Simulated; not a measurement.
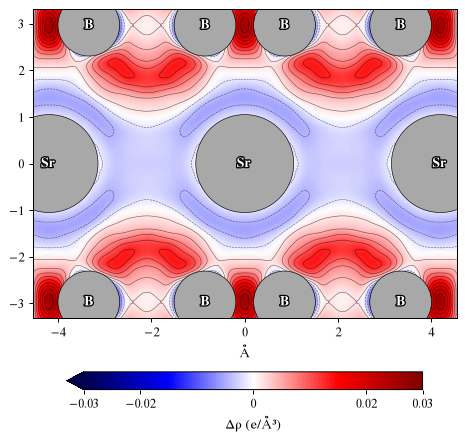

SrB$_{6}$. Difference of the valence pseudo-densities of two functionals at the same geometry, on the (011̄) plane of the calculation cell: r2SCAN less PBEsol.

Both computed with an electronic-structure code (plane waves, PAW), on the same k-point mesh. Grey discs cover the atomic cores.

```
CELL_PARAMETERS angstrom
4.19686 0.00000 0.00000
0.00000 4.19686 0.00000
0.00000 0.00000 4.19686
ATOMIC_POSITIONS crystal
Sr 0.00000 0.00000 0.00000
B 0.50000 0.50000 0.20314
B 0.50000 0.50000 0.79686
B 0.20314 0.50000 0.50000
B 0.79686 0.50000 0.50000
B 0.50000 0.20314 0.50000
B 0.50000 0.79686 0.50000
```

Q: What does the difference map show?

A: Against PBEsol, r2SCAN gives more density around B (+0.007 e/Å³ on average at 0.8 Å from the nucleus) and a change of +0.026 e/Å³ at the midpoint of B–B and −0.004 e/Å³ at the midpoint of Sr–B.

Wall time of the runs with 7 atoms in the input: PBEsol single point, 29 s; r2SCAN single point, 39 s. They ran on 2 threads of Arm Neoverse V1. The times give a sense of scale, and aren't a controlled comparison. The hosts were shared with other jobs. The program was a development build.
